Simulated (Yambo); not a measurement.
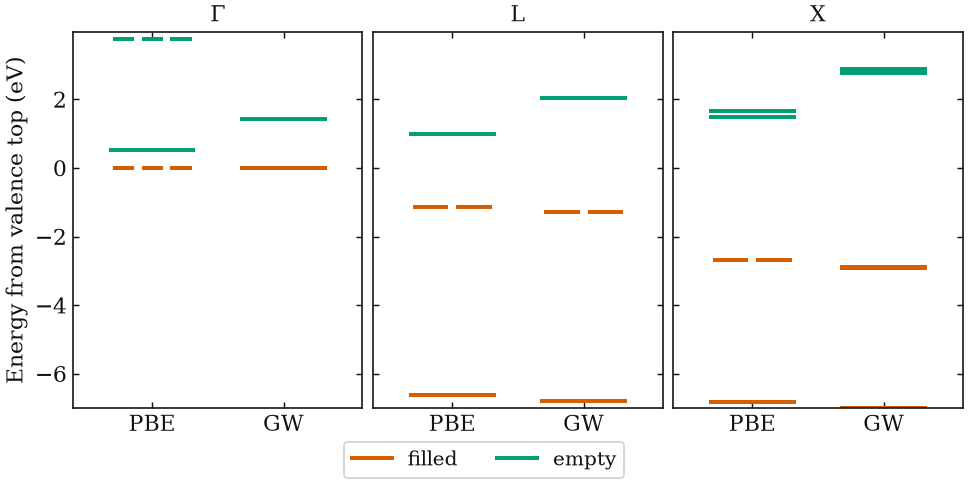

Levels at Γ, L and X in PBE and in GW, each set counted from its own valence top. Only the states that were corrected are drawn, so degenerate partners can be missing.

System: zincblende GaAs, space group F-43m (No. 216), 2 atoms in the primitive cell; cubic a = 5.654 Å. Starting point: PBE, SPMS 1.0 PBE, no spin polarisation, no spin-orbit coupling, 4×4×4 k mesh, 952 eV cutoff, fixed occupations (Yambo). Many-body step: GW with frequency dependence of W plasmon pole, bands in the response 94, bands in the self-energy 94, cutoff of the response matrix 5 Ry and cutoff of exchange and Vxc 70 Ry.

Question: What does GW do to the gap?

Answer: Over the k points that were corrected, the smallest gap goes from 0.52 eV in PBE (direct at Γ) to 1.44 eV in GW (direct at Γ), a change of +0.92 eV (+180 %).

Question: Is the correction a rigid shift of the empty levels?

Answer: Counted from the valence top, the lowest empty level moves by +0.92 eV at Γ, +1.03 eV at L and +1.28 eV at X; over the 8 points that were corrected the shifts run from +0.88 to +1.28 eV: a spread of 0.40 eV on a mean of 1.04 eV, so one scissor shift doesn't describe this level. The top filled level also moves against the valence top, by −0.22 eV at X.

Question: What are the quasiparticle weights at the band edges?

Answer: The quasiparticle weight (renormalisation factor) lies between 0.79 and 0.82 for the top filled and first empty levels.

| k point | PBE direct gap (eV) | GW direct gap (eV) |
| --- | --- | --- |
| Γ | 0.52 | 1.44 |
| L | 2.14 | 3.31 |
| X | 4.15 | 5.66 |

The k mesh is coarse (spacing up to 0.48 Å⁻¹), so the values aren't converged. The potentials hold a filled d shell without the s and p states of that shell, which can shift GW gaps by tenths of an eV, either way. Between passes the levels were reset to the linearisation about the Kohn-Sham level, since this version mixes two points of expansion; the levels printed in its table differ. Spin-orbit coupling is left out, which matters for As. Bands, cutoffs and mesh are finite, so these values aren't at the basis limit.

Timing: the Yambo run behind this (2 atoms in its input) took 6.3 min of wall time on one thread of Arm Neoverse V2. The host was shared, so the time is rough. The ground-state run before it isn't counted.
